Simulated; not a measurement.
# A series of single points on Os

System: Os (P6₃/mmc, 2 atoms in the cell).
Method: DFT, PBE, all-electron LAPW, scalar-relativistic, no spin polarisation.

The 6 runs differ only in the geometry, by a strain of the cell at fixed fractional positions. Against run 4, the strain is εxx = η and εyy = η. The structure derives from an entry of the Crystallography Open Database.

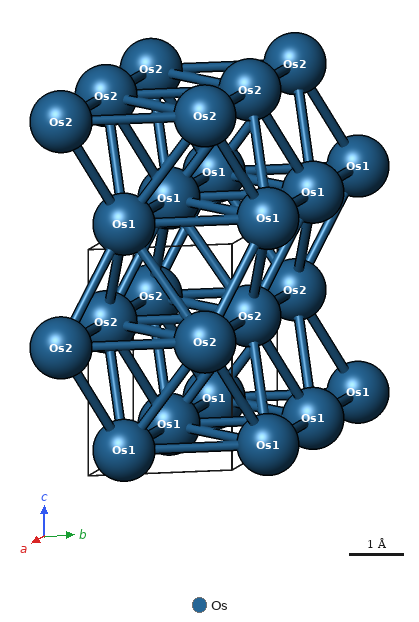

Figure 1. The structure of run 4 (ball-and-stick view of the cell of the calculation, repeated 3 × 2 × 2, seen slightly off an axis; atoms are numbered from 1 in the order of the input).

### Input of run 4
```yaml
crystal:
  lattice:
    - [2.7614409753, 0.0, 0.0]
    - [-1.3807204877, 2.3914780356, 0.0]
    - [0.0, 0.0, 4.3197]
  atoms:
    - { symbol: Os, position: [0.3333333333, 0.6666666667, 0.25] }
    - { symbol: Os, position: [0.6666666667, 0.3333333333, 0.75] }
kpoints:
  mp_grid: { grid: [15, 15, 9] }
  band_path:
    path:
      - [0.0, 0.0, 0.0]
      - [0.5, 0.0, 0.0]
      - [0.3333333333, 0.3333333333, 0.0]
      - [0.0, 0.0, 0.0]
      - [0.0, 0.0, 0.5]
      - [0.5, 0.0, 0.5]
      - [0.3333333333, 0.3333333333, 0.5]
      - [0.0, 0.0, 0.5]
      - [0.5, 0.0, 0.5]
    npoints: 5
scf:
  occupations: { method: fermi_dirac, width: 0.05 }
hamiltonian:
  xc: pbe
  pseudopotentials: { kind: all_electron, lapw: { basis_error: 0.0005 } }
output:
  forces: true
  stress: true
  eigenvalues: true
```

Command:
```bash
dft run input.yaml --threads 1 --pin off --max-ram 3072MiB --backend cpu --events-out ev --progress --plain --runs-dir out
```

Lattice vectors (Å) and fractional positions of run 4:
```
   2.761441    0.000000    0.000000
  -1.380720    2.391478    0.000000
   0.000000    0.000000    4.319700
Os  0.333333  0.666667  0.250000
Os  0.666667  0.333333  0.750000
```

Run 3 differs from it as follows:
```diff
-    - [2.7614409753, 0.0, 0.0]
-    - [-1.3807204877, 2.3914780356, 0.0]
+    - [2.7067589757, 0.0, 0.0]
+    - [-1.3533794879, 2.344122035, 0.0]
```

### Results, with one run withheld

| run | strain parameter η (%) | free energy per atom, from the lowest run given (meV) | pressure (GPa) |
| --- | --- | --- | --- |
| 1 | −3.9604 | 139.89 | 39.21 |
| 2 | −2.9703 | 73.74 | 27.87 |
| 3 | −1.9802 | ? | ? |
| 4 | 0.0000 | 0.00 | 0.54 |
| 5 | 0.9901 | 10.48 | −6.65 |
| 6 | 1.9802 | 35.46 | −13.05 |

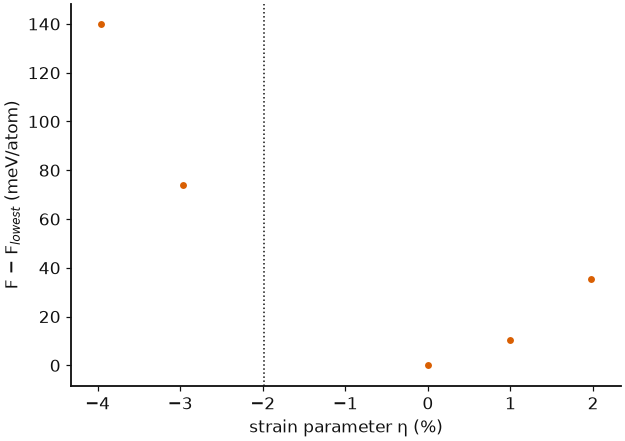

Figure 2. Free energy per atom of the runs given; the dotted line marks run 3.

Estimate the energy of run 3 from the others.

A cubic polynomial in the coordinate, fitted to the 5 runs given, misses them by at most 0.04 meV per atom. With x = η + 0.7921, it reads F = 3.1678 − 11.036 x + 9.0934 x² − 0.32918 x³ (meV per atom). At run 3 it gives 29.67 meV per atom, and the run itself gives 29.72. The fit has its minimum at η = −0.1639 %.

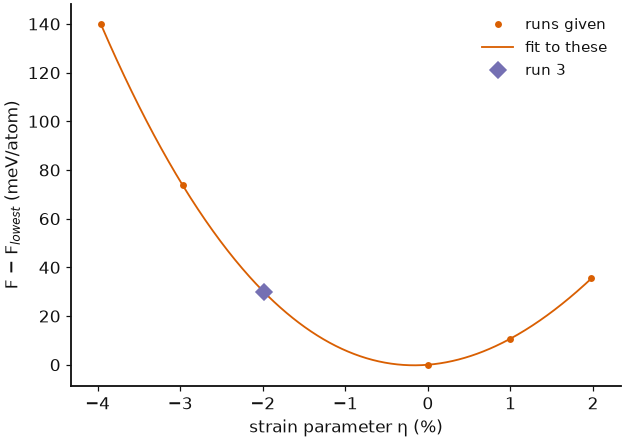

Figure 3. The fit and the withheld run.

### Output, shortened to warnings, some set-up lines, iterations and results (run 3)
```
Basis set: ecut = 320.8922871601153 eV, 373 PW (Γ), exchange–correlation at level 2
Symmetry: 24 space group operations
k-points: 135 of 2025
Initial density: superposition of atomic densities (chi_scale 0.1, normalization cell)
[...]
SCF iter   1: F=—  HF=-938852.068986 eV  |F-HF|=—  |Δ(HF+E_count)|=         —  Δρ=2.84e-2  dr2=9.12e-2  ethr=9.87e-5  ⟨swp⟩=3.0  Hψ=46853  notcnv=0
SCF iter   2: F=—  HF=-938851.784962 eV  |F-HF|=—  |Δ(HF+E_count)|=   2.84e-1  Δρ=1.22e-2  dr2=2.17e-2  ethr=9.87e-5  ⟨swp⟩=2.1  Hψ=23240  notcnv=0
SCF iter   3: F=—  HF=-938851.773579 eV  |F-HF|=—  |Δ(HF+E_count)|=   1.14e-2  Δρ=8.19e-3  dr2=1.13e-2  ethr=2.36e-5  ⟨swp⟩=2.0  Hψ=21916  notcnv=0
SCF iter   4: F=—  HF=-938851.772697 eV  |F-HF|=—  |Δ(HF+E_count)|=   8.82e-4  Δρ=4.45e-3  dr2=4.10e-3  ethr=1.23e-5  ⟨swp⟩=2.0  Hψ=21908  notcnv=0
SCF iter   5: F=—  HF=-938851.772969 eV  |F-HF|=—  |Δ(HF+E_count)|=   2.71e-4  Δρ=1.20e-3  dr2=3.64e-4  ethr=3.96e-7  ⟨swp⟩=2.0  Hψ=37305  notcnv=0
SCF iter   6: F=—  HF=-938851.772989 eV  |F-HF|=—  |Δ(HF+E_count)|=   2.06e-5  Δρ=2.59e-4  dr2=1.21e-5  ethr=3.96e-7  ⟨swp⟩=2.0  Hψ=21916  notcnv=0
SCF iter   7: F=—  HF=-938851.772990 eV  |F-HF|=—  |Δ(HF+E_count)|=   6.98e-7  Δρ=6.40e-5  dr2=1.07e-6  ethr=1.31e-8  ⟨swp⟩=2.0  Hψ=21916  notcnv=0
SCF iter   8: F=-938851.772990 eV  HF=-938851.772990 eV  |F-HF|=1.89e-8  |Δ(HF+E_count)|=   1.22e-7  Δρ=1.77e-5  dr2=8.22e-8  ethr=1.16e-9  ⟨swp⟩=2.0  Hψ=21916  notcnv=0
SCF 1 converged in 8 iterations: F = -938851.772990 eV  dr2 = 8.22e-8
NSCF: frozen V_eff on 41 k-points
SCF converged after 8 iterations
Free energy (F): -938851.772990 eV
Harris-Foulkes:  -938851.772990 eV  (|F-HF|=1.89e-8)
Internal energy: -938851.764812 eV  (E = F + TS)
E sigma→0 (E₀):  -938851.768901 eV
Entropy (-TS):   -0.008178 eV (-4.089 meV/atom)
Fermi energy:    33.506741 eV
--- Per-component energies (eV) ---
  E_band       = -10142.751678
  E_kinetic    = 1058634.300269
  E_xc         = -18519.756538
  E_electrostatic = -1978966.308543  (all electrons and nuclei)
  E_smearing   = -0.008178  (= −TS)
  E_closure    = 0.000000  (closes the sum)
  E_atoms      = -938829.822605  (free atoms, spherical and without spin; not in F)
  Σ components = -938851.772990   (vs F -938851.772990, Δ=0.00e0)
  Basis errors (estimates in eV, not in F): energy 1.2e-4 per atom: plane waves 1.0e-4 (5.1e-5 summed), levels above the bands 6.9e-143, relativity 4.0e-8, radial functions 1.6e-5, core shells 1.4e-8; eigenvalues (radial functions only) 2.4e-6; not estimated: angular momenta, meshes, grids; target …
--- Forces (eV/Å), atoms counted from 1 ---
  atom   1  Os     0.00000000     0.00000000     0.00000000
  atom   2  Os    -0.00000000    -0.00000000     0.00000000
  max |Σ_I F_I| component: 7.40e-17 eV/Å
--- Stress (GPa, compression-positive) ---
       19.473177       0.000000       0.000000
        0.000000      19.473177       0.000000
        0.000000       0.000000      14.192817
  P = ⅓ Tr σ = 17.7131 GPa (177.131 kbar)
```

Notes: Spin–orbit coupling is left out, which matters for Os.

Timing: 6 timed runs behind this (inputs of 2 atoms) needed 38 to 45 s of wall time each (median 40 s), on one thread of Intel Xeon 6975P-C (Granite Rapids). The hosts were shared, so the times are rough. The program was a development build.
